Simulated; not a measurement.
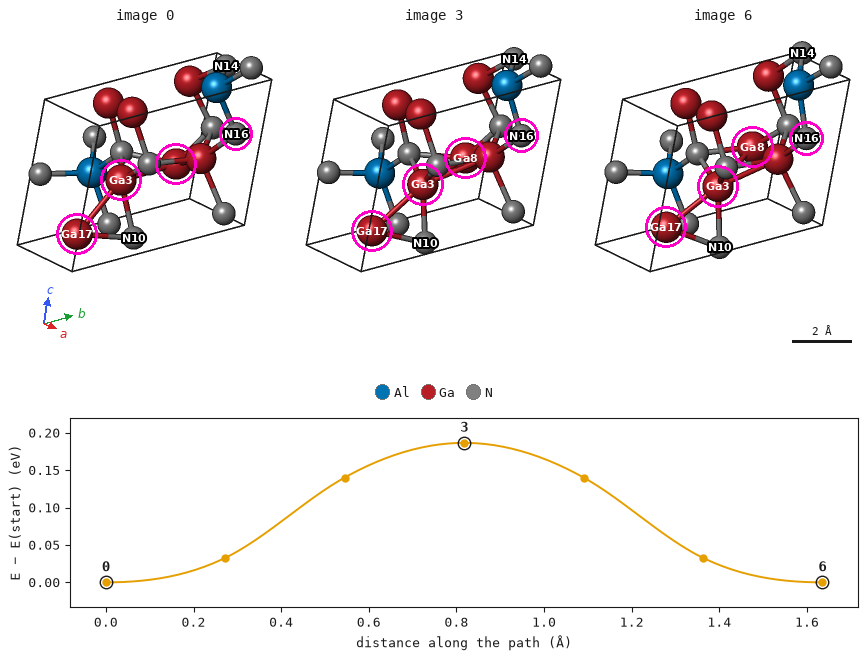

NEB run on a defect cell of composition Al2Ga7N8 (17 atoms in the cell). Images are numbered from 0 (start) to 6 (end). A ball-and-stick model of the reduced simulation cell (origin moved), seen slightly off an axis. The atoms that move most are ringed. Lengths and directions refer to the drawn axes. Bonds to atoms that aren't drawn are left out.

All numbers below come from DFT PBE, scalar-relativistic, plane waves, PAW. Set-up: plane-wave cutoff 420 eV; k-point mesh 2 × 2 × 2; Gaussian smearing 0.02 eV; 5 movable images; climbing image.

### Describe the mechanism and the energy profile.

The two ends have the same energy, and the highest point, image 3, lies 0.187 eV above the start. A Ga atom travels furthest, 0.72 Å from end to end, roughly along [0 3 −2], on a straight line. It doesn't move alone: Ga (0.72 Å), N (0.46 Å), N (0.46 Å), N (0.41 Å) move with it. The band is converged.

Limits of the set-up: the cell has an odd number of electrons but was run without spin polarisation; the k-point mesh is coarse for a cell with partly filled bands; the periodic images lie only 6.4 Å apart, so the values are limited by the cell's size.

The run took 3.2 min on 4 threads of Arm Neoverse V1, with other jobs on the host, peak memory 1.3 GiB.
